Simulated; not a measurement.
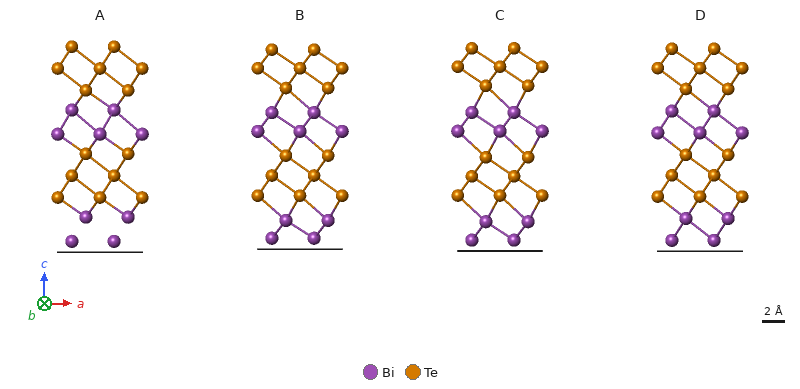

4 geometries from one relaxation of a slab of composition Bi₂Te₃ (cut from the R3m phase), in shuffled order. A ball-and-stick model of the 2 × 1 repeat of the cell, outlined in the plane, without the vacuum, seen along the b axis.

Case: (0 0 1) slab, atoms relaxed. The slab is the (0 0 1) face of Bi2Te3.

All numbers below come from an electronic-structure code, DFT PBE, scalar-relativistic, plane waves, PAW. (plane-wave cutoff 420 eV; k-point mesh 9 × 9 × 1; occupations gaussian; smearing width 0.1 eV; no spin polarisation; dipole correction; atoms relaxed in a fixed cell; force threshold 0.02 eV/Å; at most 60 steps)

### Put them in the order of the run, from the start to the converged end.

A, D, B, C. They are steps 0, 1, 2, 5, at +1.176 eV per cell of the calculation, +0.431 eV per cell of the calculation, +67.3 meV per cell of the calculation relative to the last. A Te atom moves most relative to the structure's centre: 0.42 Å along the normal (+c). By element the largest moves are Te 0.42 Å, Bi 0.42 Å. The lattice vectors keep their values. Among the contacts that change: Bi–Te 3.149 → 3.557 Å, Bi–Te 3.149 → 3.526 Å, Bi–Bi 3.404 → 3.086 Å, Te–Te 3.269 → 3.083 Å. Bond angles that change, for instance: Te–Bi–Te 90.5° → 78.7°, Bi–Te–Bi 90.5° → 78.9°, Bi–Bi–Bi 82.1° → 92.1°. Over 5 geometry steps the energy falls by 1.176 eV per cell of the calculation. Largest force component: 1.3 eV/Å at the start, 0.016 eV/Å at the end. The run took 3.1 min on 1 thread of AMD EPYC 9R45 96-Core Processor (Zen 5), with other jobs on the host, peak memory 1 GiB.
